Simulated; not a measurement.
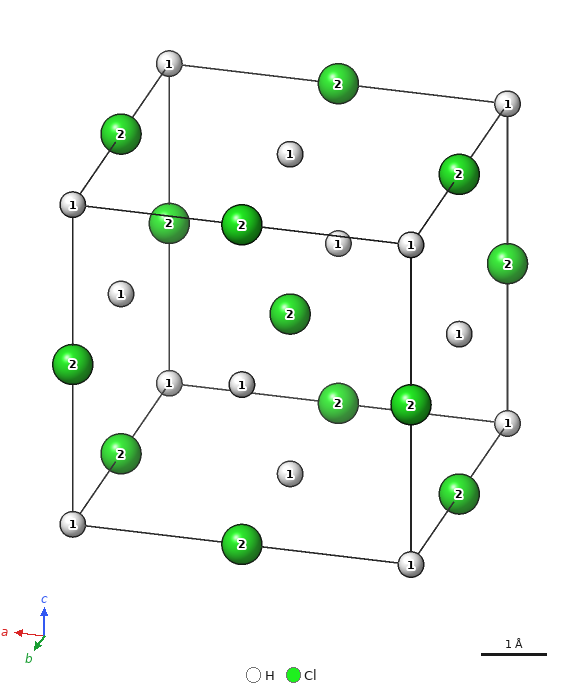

Reference structure: a symmetric starting cell of HCl. A ball-and-stick model of the conventional cell (4 times the calculation's cell), seen from a free direction. Lengths and directions refer to the drawn axes.

Level of theory: DFT PBE, scalar-relativistic, plane waves, PAW. Set-up: plane-wave cutoff 420 eV; k-point mesh 14 × 14 × 14; occupations gaussian; smearing width 0.1 eV; no spin polarisation.

Change: All lengths are scaled by +4.2 % (volume +13.2 %), the atoms keeping their fractional coordinates. No relaxation follows. The starting cell wasn't computed here and needn't be at equilibrium, so the pressure needn't be due to the change alone.

Q: What is the effect?

A: The pressure is −8.0 GPa (not all of it need come from the change, since the unchanged cell can be under pressure at this level too). All forces vanish by symmetry. The space group stays Fm-3m (No. 225).

Drawn alike, the variant:

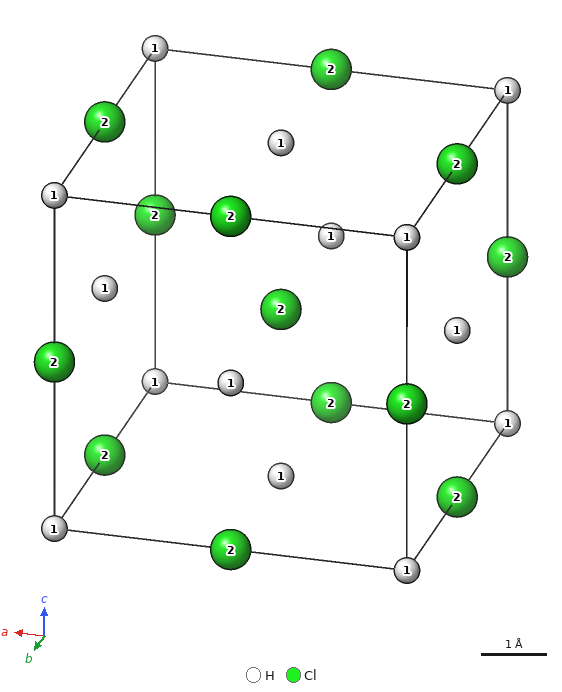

The PBE single point behind this (2 atoms in its input) took 2.3 s (wall time) on one thread (processor not recorded). Command: `dft run input.yaml --threads 1 --pin off --max-ram 1331MiB --backend cpu --events-out ev --progress --plain --runs-dir out`. The program was a development build.
